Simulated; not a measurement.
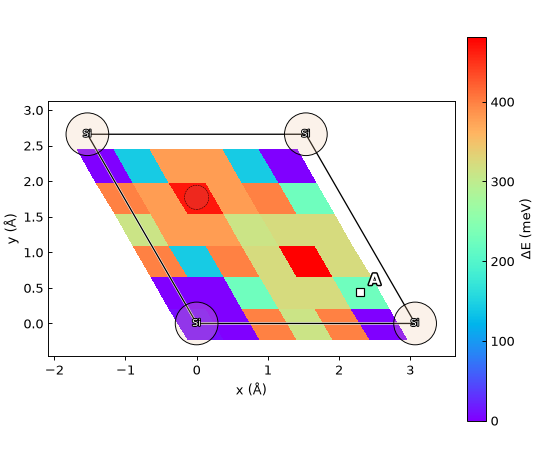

O on a SiC(001) slab cut from the P6_3mc phase, its upper half relaxed before the scan (32 atoms of substrate and one adsorbate in a 2 × 2 cell). 
- O is moved over the surface cell at a fixed height above a rigid substrate; the origin of the map has the adsorbate above Si29; the height is held at 2.80 Å.
- Places are given modulo a cell vector. The map is drawn in real space over the plane of the surface.
- The scan uses a 6 × 6 grid; 10 points were computed and 26 follow by symmetry.
- Places are given in fractions of the 1 × 1 surface cell.
- Energies are in meV, from the lowest grid point.
- Energies and slopes of some neighbouring points disagree (a jump in structure or state, or too coarse a mesh). The magnetic moment jumps between some neighbouring points. At a fixed height the lowest place need not be the adsorption site.
- Theory: DFT PBE+D3(BJ), scalar-relativistic, plane waves, PAW. Settings: cutoff 420 eV, k-mesh 6×6×1, gaussian smearing 0.05 eV, spin-polarised.

The picture shows one coloured cell a grid point, labelled circles for the atoms of the top layer and small ones for the second layer, the outline of one cell of the plane, the point A.

Question: Is A at rest? If not, where is it pushed?

Answer: A, at (5/6, 1/6) of the cell vectors, is not a stationary point. The computed force is 0.34 eV/Å in the plane, pointing down and right in the picture (components 0.29 and −0.17 eV/Å).

PAW datasets: the set soft_1.

The run behind this (33 atoms in its input) took 31 min on 4 threads of Intel Xeon 6975P-C (Granite Rapids). Launch command: `dft run input.yaml --threads 4 --pin off --max-ram 12288MiB --backend cpu --events-out ev --progress --plain --runs-dir out`. The host was shared, so the time is rough. The program was a development build.
